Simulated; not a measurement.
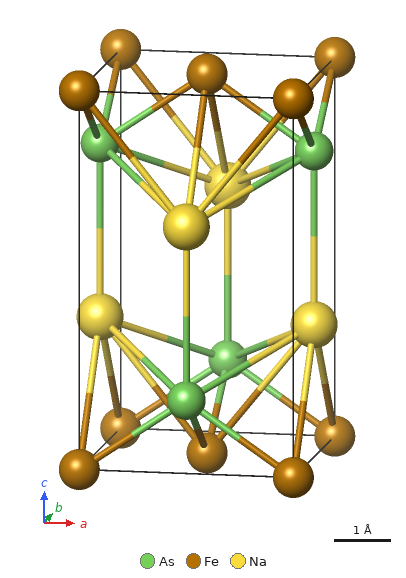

Crystal structure, ball-and-stick style, seen slightly off an axis. Thin lines show the conventional unit cell, with boundary atoms drawn in all their periodic places.

NaFeAs, PbFCl type, space group P4/nmm (No. 129), a = 3.950 Å, b = 3.950 Å, c = 6.993 Å, α = 90.00°, β = 90.00°, γ = 90.00°. Provenance: a structure listed in the Materials Project. Earlier steps of the study, as a rule a relaxation of our own, may have changed the cell and positions, so they can lie some per cent off the listed ones. It went into a calculation with the program.

This one geometry was computed with an electronic-structure code (DFT, plane waves, PAW) at three levels of theory: PBEsol, LDA and PBE with spin-orbit coupling.

> Which level gives the highest pressure at this volume, and what does that say about its equilibrium volume?

Highest: PBE with spin-orbit coupling (0.0 GPa), which points to the largest equilibrium volume. Lowest, with the smallest volume: LDA (-7.4 GPa). Levels within 0.5 GPa of each other can't be told apart.

> How does the band gap change with the level of theory?

All levels give a metal.

> Collect the results in a table.

| level | cutoff (eV) | k-mesh of the run's cell | gap (eV) | pressure (GPa) | absolute moment (μB/atom) |
| --- | --- | --- | --- | --- | --- |
| PBEsol | 420 | 8×8×4 | metal | -3.5 | 0.64 |
| LDA | 420 | 8×8×4 | metal | -7.4 | 0.53 |
| PBE with spin-orbit coupling | 420 | 8×8×4 | metal | 0.0 | 0.66 |

Gaps are taken on the k-mesh or band path of each run.

Wall-clock times with 6 atoms in the input: PBEsol single point, 19 s; LDA single point, 25 s; PBE single point with spin-orbit coupling, 92 s. They ran on 4 threads of Arm Neoverse V2. Launch command: `dft run input.yaml --threads 4 --pin off --max-ram 7168MiB --backend cpu --events-out ev --progress --plain --runs-dir out`. Each time covers all that its run computed. The hosts were shared, so the times are rough. The program was a development build.
